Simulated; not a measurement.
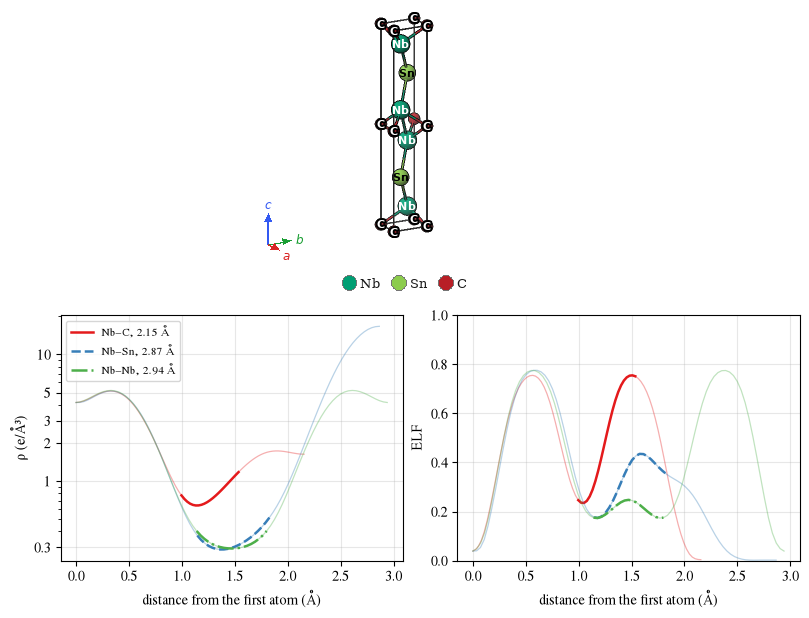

The picture shows: Nb₂SnC. Valence charge density (pseudo) and ELF along straight lines between neighbouring atoms. Thin, pale parts lie inside the atomic spheres. The structure is drawn too.

Space group P6₃/mmc; a structure from a database of computed crystals, not necessarily the ambient phase; changed on purpose from its base cell (volume × 0.91, shape and atoms relaxed); computed pressure about 20 GPa in this cell.

Computed with an electronic-structure code, DFT r2SCAN, scalar-relativistic, plane waves, PAW.

In a PAW calculation such maps are meaningful between the atoms, not at the nuclei.

```
Nb Sn C
1.0
     3.14982    0.00000    0.00000
    -1.57491    2.72783    0.00000
     0.00000    0.00000   13.48190
Nb Sn C
4 2 2
Direct
  0.33333 0.66667 0.08570
  0.33333 0.66667 0.41430
  0.66667 0.33333 0.58570
  0.66667 0.33333 0.91430
  0.33333 0.66667 0.75000
  0.66667 0.33333 0.25000
  0.00000 0.00000 0.00000
  0.00000 0.00000 0.50000
```

Q: What can be read from the curves?

A: Nb–C (2.15 Å): the density is about 0.66 e/Å³ at the midpoint; the ELF peaks at about 0.75 in the valence shell of C, 0.6 Å from its nucleus, and drops to about 0.25 between the two atoms.
Nb–Sn (2.87 Å): ρ at the midpoint is about 0.29 e/Å³; the ELF is about 0.35 at the midpoint.
Nb–Nb (2.94 Å): the density is about 0.29 e/Å³ at the midpoint; the ELF is about 0.25 at the midpoint; no shared electron pair shows on this line.

Run time: the r2SCAN fixed-volume relaxation behind this (8 atoms in its input) took 32 s of wall time on 4 threads of Intel Xeon Platinum 8488C (Sapphire Rapids), with a peak memory of 1 GiB. Launch command: `dft run input.yaml --threads 4 --pin off --max-ram 10240MiB --backend cpu --events-out ev --progress --plain --runs-dir out`. The host was shared, so the time is rough. The program was a development build.
